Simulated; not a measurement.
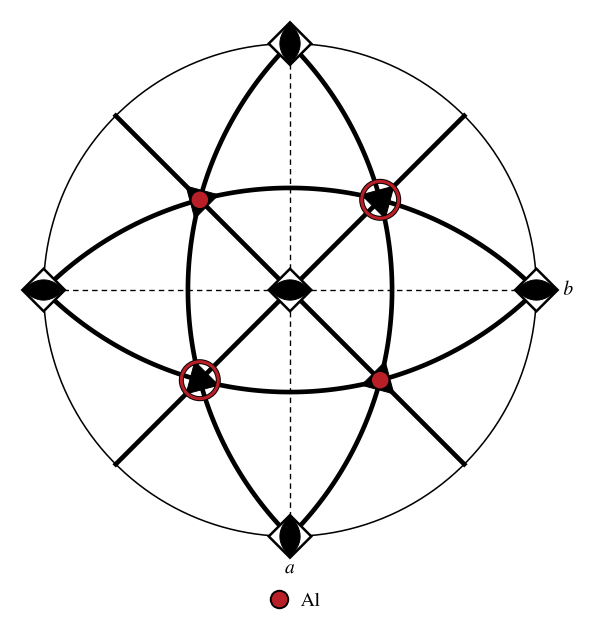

Directions from one antimony atom at (0, 0, 0) to its bonded neighbours, in stereographic projection down c (filled: above the plane of the page or in it, open: below). Crystal: AlSb, the geometry relaxed with the program, DFT PBEsol, scalar-relativistic, plane waves, PAW. Geometry calculated from the standardised cell; symmetry tolerance 0.002 Å.

Neighbours are counted up to 3.17 Å for Al. The symmetry elements of the site are drawn in: heavy lines are mirror planes (a heavy rim: a mirror in the plane of the page); lens, triangle, square and hexagon are 2-, 3-, 4- and 6-fold axes, a lens in an open square is −4, a triangle in an open hexagon −6; thin dashed diameters join the ends of axes that lie in the page; a small open circle marks inversion.

```
CELL_PARAMETERS angstrom
6.15741 0.00000 0.00000
0.00000 6.15741 0.00000
0.00000 0.00000 6.15741
ATOMIC_POSITIONS crystal
Al 0.25000 0.25000 0.25000
Sb 0.00000 0.00000 0.00000
Al 0.25000 0.75000 0.75000
Sb 0.00000 0.50000 0.50000
Al 0.75000 0.25000 0.75000
Sb 0.50000 0.00000 0.50000
Al 0.75000 0.75000 0.25000
Sb 0.50000 0.50000 0.00000
```

How many neighbours are there, and at what angles?

Answer. 4: 4 Al at 2.67 Å. Angles between bonds: 109° (6×).

What is the site's symmetry in the crystal?

Answer. Point group -43m (Td), order 24: three −4 axes, four threefold axes, six mirror planes. In F-43m, No. 216 this is Wyckoff position 4a.

A run of the PBEsol cell relaxation behind this (2 atoms in its input) took 16 s on one thread of Arm Neoverse N1, with a peak memory of 0.32 GiB. Command: `dft run input.yaml --threads 1 --pin off --max-ram 3584MiB --backend cpu --events-out ev --progress --plain --runs-dir out`. The host was shared, so the time is rough. The program was a development build.
